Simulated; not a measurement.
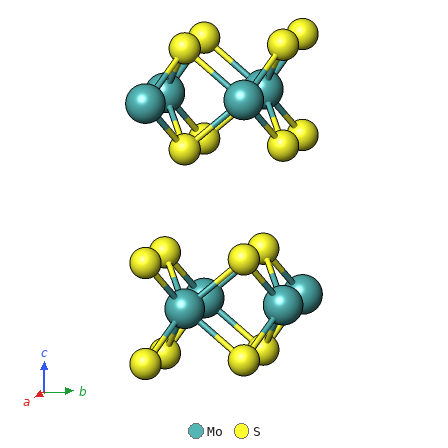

System: MoS₂, space group P-3m1 (No. 164). The picture shows the slab (repeated in the plane, vacuum cut away).

The given structure:
```
CELL_PARAMETERS angstrom
3.18454 0.00000 0.00000
-1.59227 2.75789 0.00000
0.00000 0.00000 21.67053
ATOMIC_POSITIONS crystal
Mo 0.33333 0.66667 0.85116
Mo 0.66667 0.33333 0.14884
S 0.66667 0.33333 0.77963
S 0.33333 0.66667 0.07725
S 0.66667 0.33333 0.92275
S 0.33333 0.66667 0.22037
```

Method: Born effective charges by linear response at the zone centre, in units of the proton charge, Cartesian axes of the given cell; plane-wave DFT, no spin polarisation. Level: PBEsol.

- k mesh: 8×8×2
- occupations: fixed
- potentials: built-in PAW
- wave cutoff: 420 eV
- density cutoff: 1680 eV
- program settings: xc grid level 2, xc grid task field_response

Predict the mean Born effective charge of each atom. The cases: Mo 1; Mo 2; S 1; S 2; S 3; S 4.

Mo 1 and Mo 2 share the largest size, 0.77 e, and the charges add up to 0.00 e. Mo 1 and Mo 2 are equally anisotropic; for Mo 1: its diagonal components run from −1.07 to −0.17 e. The Born charge xx, in e, is −1.066 for Mo 1, −1.066 for Mo 2, 0.536 for S 1, 0.530 for S 2, 0.530 for S 3 and 0.536 for S 4. The Born charge zz, in e, is −0.173 for Mo 1, −0.173 for Mo 2, 0.078 for S 1, 0.095 for S 2, 0.095 for S 3 and 0.078 for S 4.

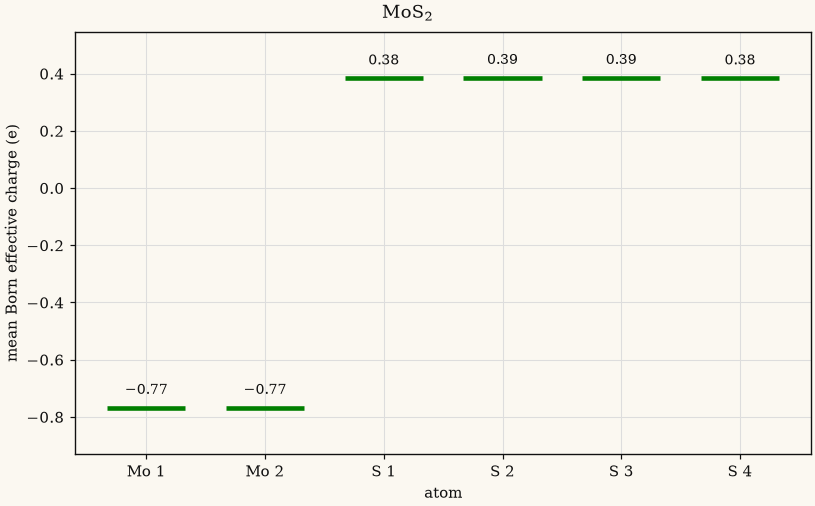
